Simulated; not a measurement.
```yaml
crystal:
  lattice:
    - [3.29948, 0.00000, 0.00000]
    - [-1.64974, 2.85743, 0.00000]
    - [0.00000, 0.00000, 22.37535]
  atoms:
    - { symbol: Zn, position: [0.33333, 0.66667, 0.63567] }
    - { symbol: Zn, position: [0.33333, 0.66667, 0.86433] }
    - { symbol: Zn, position: [0.66667, 0.33333, 0.13567] }
    - { symbol: Zn, position: [0.66667, 0.33333, 0.36433] }
    - { symbol: In, position: [0.00000, 0.00000, 0.50000] }
    - { symbol: In, position: [0.00000, 0.00000, 0.00000] }
    - { symbol: Ga, position: [0.00000, 0.00000, 0.75000] }
    - { symbol: Ga, position: [0.00000, 0.00000, 0.25000] }
    - { symbol: O, position: [0.33333, 0.66667, 0.54819] }
    - { symbol: O, position: [0.00000, 0.00000, 0.66229] }
    - { symbol: O, position: [0.33333, 0.66667, 0.75000] }
    - { symbol: O, position: [0.00000, 0.00000, 0.83771] }
    - { symbol: O, position: [0.33333, 0.66667, 0.95181] }
    - { symbol: O, position: [0.66667, 0.33333, 0.04819] }
    - { symbol: O, position: [0.00000, 0.00000, 0.16229] }
    - { symbol: O, position: [0.66667, 0.33333, 0.25000] }
    - { symbol: O, position: [0.00000, 0.00000, 0.33771] }
    - { symbol: O, position: [0.66667, 0.33333, 0.45181] }
```

Space group P6₃/mmc; a cell that goes back to a database of computed crystals (as listed there, or changed since), not necessarily the ambient phase.

Method: DFT r2SCAN, scalar-relativistic, plane waves, PAW.

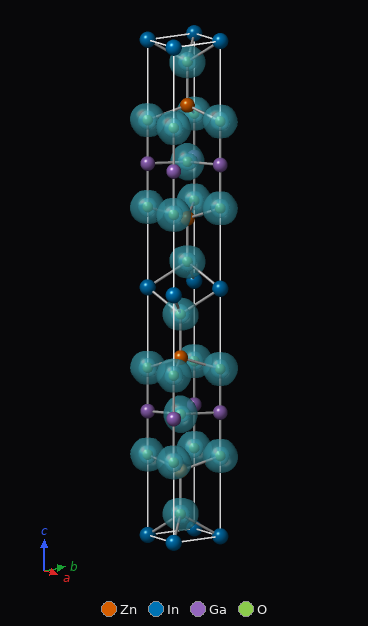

Zn₂InGaO₅. Isosurface of the electron localisation function at 0.75 (cyan), seen slightly off an axis. Only the valence region is drawn (cores and ρ < 0.01 e/Å³ removed). Sticks mark near contacts.

In a PAW calculation such maps are meaningful between the atoms, not at the nuclei.

Where are the electrons localised?

Answer. At this value the surface marks out ten regions wrapped around O (the valence shell of each), counted in one cell of 18 atoms. Any copies at cell faces, edges or corners count once. Along the contacts the grid gives the following. Ga–O (1.90 Å): the ELF peaks at about 0.85 in the valence shell of O, 0.6 Å from its nucleus, and is about 0.35 at the midpoint. Zn–O (1.96 Å): the ELF peaks at about 0.85 in the valence shell of O, 0.6 Å from its nucleus, and is about 0.25 at the midpoint: no shared electron pair shows on this line.

The r2SCAN single point behind this (18 atoms in its input) took 2 min on 4 threads of Intel Xeon Platinum 8259CL (Skylake/Cascade Lake), with a peak memory of 2.7 GiB. Command: `dft run input.yaml --threads 4 --pin off --max-ram 10240MiB --backend cpu --events-out ev --progress --plain --runs-dir out`. The host was shared with other jobs. The program was a development build.
